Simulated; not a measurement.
**SiBr₄: density, localisation and related maps**

```
CELL_PARAMETERS angstrom
10.13190 0.00000 0.00000
0.00000 6.70020 0.00000
-2.24488 0.00000 9.98977
ATOMIC_POSITIONS crystal
Si 0.25140 0.57496 0.64092
Si 0.74860 0.07496 0.85908
Si 0.74860 0.42504 0.35908
Si 0.25140 0.92504 0.14092
Br 0.19252 0.88638 0.58552
Br 0.80748 0.38638 0.91448
Br 0.80748 0.11362 0.41448
Br 0.19252 0.61362 0.08552
Br 0.30269 0.41983 0.46850
Br 0.69731 0.91983 0.03150
Br 0.69731 0.58017 0.53150
Br 0.30269 0.08017 0.96850
Br 0.08068 0.42054 0.69964
Br 0.91932 0.92054 0.80036
Br 0.91932 0.57946 0.30036
Br 0.08068 0.07946 0.19964
Br 0.42874 0.57201 0.81039
Br 0.57126 0.07201 0.68961
Br 0.57126 0.42799 0.18961
Br 0.42874 0.92799 0.31039
```

Space group P2₁/c.

Computed with DFT, PBE, plane-wave PAW, default files, scalar-relativistic.

In a PAW calculation such maps are meaningful between the atoms, not at the nuclei.

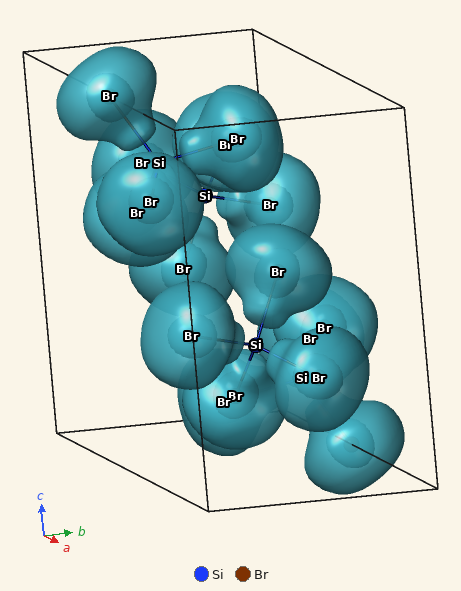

Figure 1. Isosurface of the electron localisation function at 0.7 (cyan), seen slightly off an axis. Only the valence region is drawn (cores and ρ < 0.01 e/Å³ removed). Sticks mark near contacts.

Question: Describe the localisation domains.

Answer: The surface consists of 16 regions on Br in which the atom's valence shell and bonds are merged, counted in one cell of 20 atoms. Regions shared between cells count once. Along the contacts the grid gives the following. Si–Br (2.21 Å): the ELF peaks at about 0.85 between the atoms, as expected for a shared but strongly polarised pair.

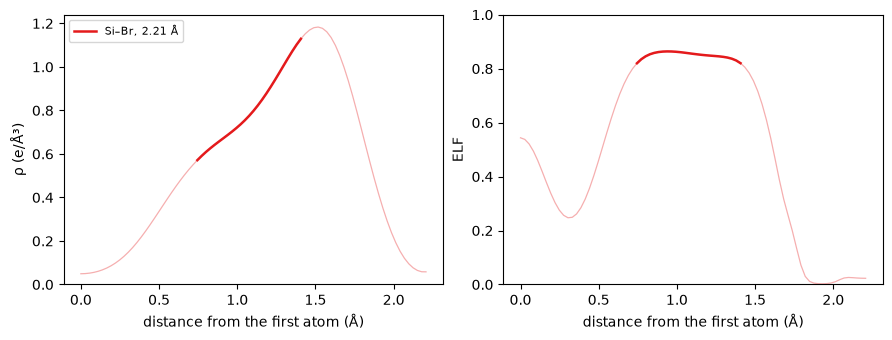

Figure 2. Valence charge density (pseudo) and ELF along straight lines between neighbouring atoms. Thin, pale parts lie inside the atomic spheres.

Question: What can be read from the curves?

Answer: Si–Br (2.21 Å): ρ at the midpoint is about 0.8 e/Å³; the ELF peaks at about 0.85 between the atoms; a shared but strongly polarised pair.

Question: Metal or insulator at this level of theory?

Answer: It is gapped, with a Kohn–Sham gap of 4.0 eV at the computed k-points, an upper bound to the gap of this method.

The run behind this (20 atoms in its input) took 7.5 min on one thread of Arm Neoverse V1, with a peak memory of 1.1 GiB. The command was `dft run input.yaml --threads 1 --pin off --max-ram 3072MiB --backend cpu --events-out ev --progress --plain --runs-dir out`. The host was shared, so the time is rough. The program was a development build.
